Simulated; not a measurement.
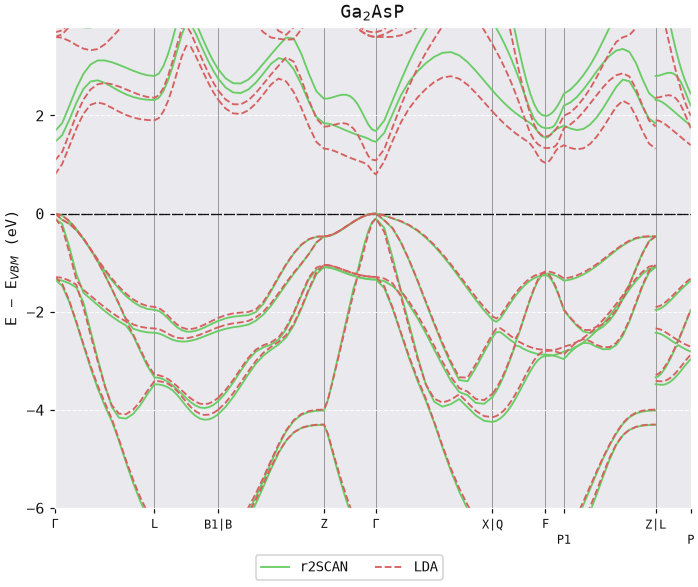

Band structures of Ga₂AsP, space group R3m (No. 160), 4 atoms in the primitive cell (a = 3.930 Å, c = 19.252 Å (hexagonal axes)), by two methods on the same cell. Each is counted from its own valence-band top.

**What changes from one method to the other?**

r2SCAN gives a gap of 1.46 eV along the path and LDA gives a gap of 0.80 eV along the path. Over the top 3 filled bands the two differ by 0.05 eV on average.

Settings. r2SCAN: built-in PAW, no spin polarisation, no spin-orbit coupling, 8×8×8 k mesh, 500 eV cutoff, Fermi-Dirac smearing of 0.05 eV. LDA: built-in PAW, no spin polarisation, no spin-orbit coupling, 8×8×8 k mesh, 420 eV cutoff, Fermi-Dirac smearing of 0.05 eV.

In reduced coordinates of the cell that was run, L is (0.5, 0, 0), B1 is (0.5, 0.188, −0.188), B is (0.812, 0.5, 0.188), Z is (0.5, 0.5, 0.5), X is (0.344, 0, −0.344), Q is (0.656, 0.344, 0), F is (0.5, 0.5, 0), P1 is (0.656, 0.656, 0.188) and P is (0.812, 0.344, 0.344). Spin-orbit coupling is left out, which matters for As. The PAW data sets were made with another functional. LDA, GGA and most meta-GGA functionals understate gaps. The cell comes from a database of computed structures, and whether it is the stable form of this composition wasn't checked.

Wall times with 4 atoms in the input: LDA band structure, 28 s; r2SCAN band structure, 37 s. They ran on one thread of Intel Xeon at 2.3 GHz. Launch command: `dft run input.yaml --threads 1 --pin off --max-ram 3584MiB --backend cpu --events-out ev --progress --plain --runs-dir out`. Each time covers all that its run computed. The hosts were shared, so the times are rough. The program was a development build.
